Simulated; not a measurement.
System: Cu, space group P6_3/mmc (No. 194).

Starting cell:
```yaml
crystal:
  lattice:
    - [1.26030, -2.18290, 0.00000]
    - [0.00000, 0.00000, -4.11652]
    - [7.56177, 4.36579, 0.00000]
  atoms:
    - { symbol: Cu, position: [0.50000, 0.75000, 0.83333] }
    - { symbol: Cu, position: [0.00000, 0.75000, 0.08333] }
    - { symbol: Cu, position: [0.50000, 0.75000, 0.33333] }
    - { symbol: Cu, position: [0.00000, 0.75000, 0.58333] }
    - { symbol: Cu, position: [0.00000, 0.25000, 0.91667] }
    - { symbol: Cu, position: [0.50000, 0.25000, 0.16667] }
    - { symbol: Cu, position: [0.00000, 0.25000, 0.41667] }
    - { symbol: Cu, position: [0.50000, 0.25000, 0.66667] }
```

How it was computed, with an electronic-structure code: rigid slide of a crystal across a plane by tilting cell vector c, one fault a cell, unrelaxed, by plane-wave density functional theory with PAW datasets, free energies less that of the undisturbed cell; scalar-relativistic. Level: PBEsol, no spin polarisation.

wave cutoff 420 eV; k mesh 23×14×7; occupations Gaussian; smearing width 0.15 eV; k shift (0, 0, 0) (mesh steps); start relaxed; height of the cut 0 (fraction of cell vector c); slip vector (1, 0) (multiples of cell vectors a and b).

The points at slip 0.6 and 0.8 follow from computed ones by symmetry.

Describe the result: the fault energy and shear traction against slip. The slip takes the values 0.0, 0.1, 0.2, 0.4, 0.6, 0.8.

The highest fault energy among the points, a lower bound to the barrier to rigid slip along this vector, is 807 mJ/m² at slip 0.4; no local minimum, hence no metastable fault, shows among the points. The shear traction goes from 0.00 GPa at slip 0.0 to −10.37 GPa at 0.8, not monotonically, with a high of 10.37 GPa at 0.2.

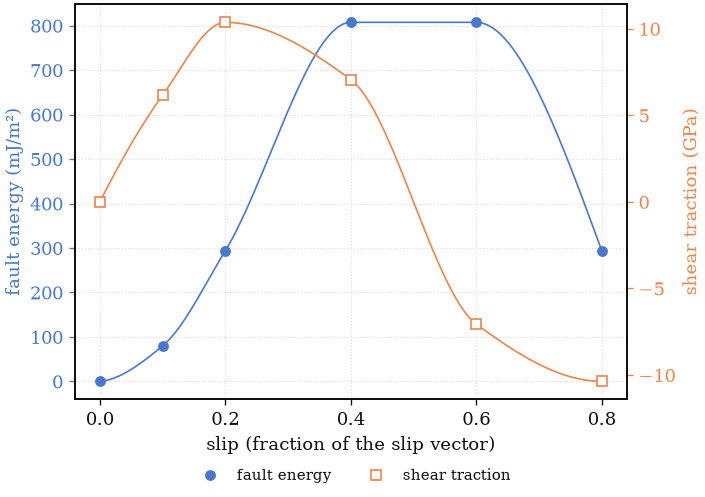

Cost: 4 of the runs behind this (PBEsol single point; inputs of 8 atoms) took 69 s to 2.4 min of wall time each, on 2 threads of Intel Xeon Platinum 8259CL (Skylake/Cascade Lake). Launch command: `dft run input.yaml --threads 2 --pin off --max-ram 5120MiB --backend cpu --events-out ev --progress --plain --runs-dir out`. The hosts were shared with other jobs. The program was a development build.
